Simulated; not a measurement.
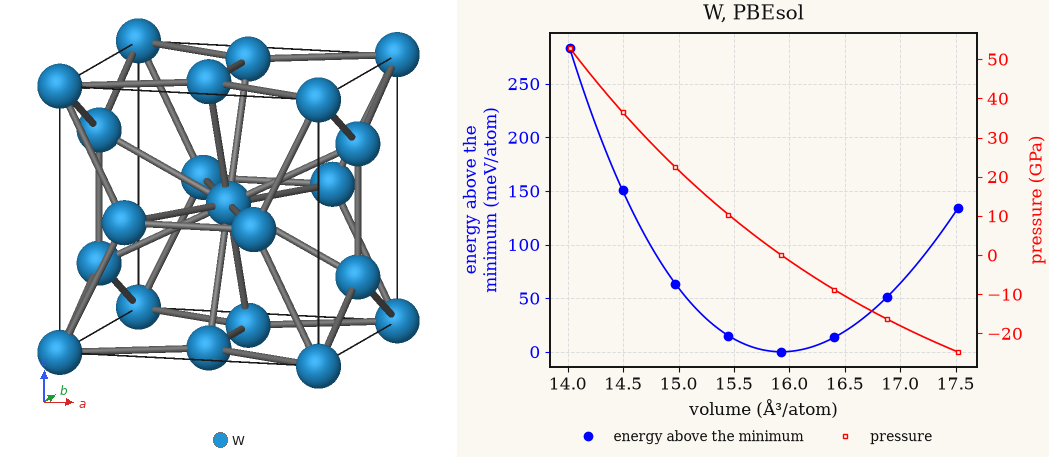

The figure shows the energy above the minimum and pressure against volume for W, space group Pm-3n (No. 223). The conventional cell is drawn beside the plot.

Starting cell:
```cif
data_structure
_symmetry_space_group_name_H-M 'P 1'
_symmetry_Int_Tables_number 1
_cell_length_a 5.0320
_cell_length_b 5.0320
_cell_length_c 5.0320
_cell_angle_alpha 90.000
_cell_angle_beta 90.000
_cell_angle_gamma 90.000
_cell_volume 127.42
loop_
_atom_site_label
_atom_site_type_symbol
_atom_site_fract_x
_atom_site_fract_y
_atom_site_fract_z
_atom_site_occupancy
W1 W 0.00000 0.00000 0.00000 1
W2 W 0.50000 0.50000 0.50000 1
W3 W 0.00000 0.50000 0.25000 1
W4 W 0.00000 0.50000 0.75000 1
W5 W 0.25000 0.00000 0.50000 1
W6 W 0.75000 0.00000 0.50000 1
W7 W 0.50000 0.75000 0.00000 1
W8 W 0.50000 0.25000 0.00000 1
```

Computed with an electronic-structure code: third-order Birch-Murnaghan fit to density functional energies at scaled volumes of the given relaxed cell, shape and atoms relaxed at each volume (as far as symmetry leaves them free); energies count from the fitted minimum; plane waves with PAW datasets, Γ-centred k mesh. Level: PBEsol, no spin polarisation.

```csv
setting,value
wave cutoff,420 eV
k mesh,8×8×8
occupations,Gaussian
smearing width,0.1 eV
```

### Give the fitted equation-of-state parameters.

A third-order Birch–Murnaghan fit gives V0 = 15.93 Å³/atom, B0 = 318 GPa and B′ = 4.2.

### How does the pressure vary with volume?

It falls from 52.93 GPa at volume 14.016 Å³/atom to −24.71 GPa at 17.520 Å³/atom, and changes sign near 15.93 Å³/atom.

### Is there a gap?

No, the levels on the k mesh show a metal at every point.

Wall times with 8 atoms in the input, where recorded: PBEsol single point (7 runs), 3.5 to 5.1 s each on 2 threads of Intel Xeon 6975P-C (Granite Rapids); PBEsol cell relaxation, 32 s on 2 threads of Arm Neoverse V2. Launch command: `dft run input.yaml --threads 2 --pin off --max-ram 5120MiB --backend cpu --events-out ev --progress --plain --runs-dir out`. Each time covers all that its run computed. The hosts were shared, so the times are rough. The program was a development build.
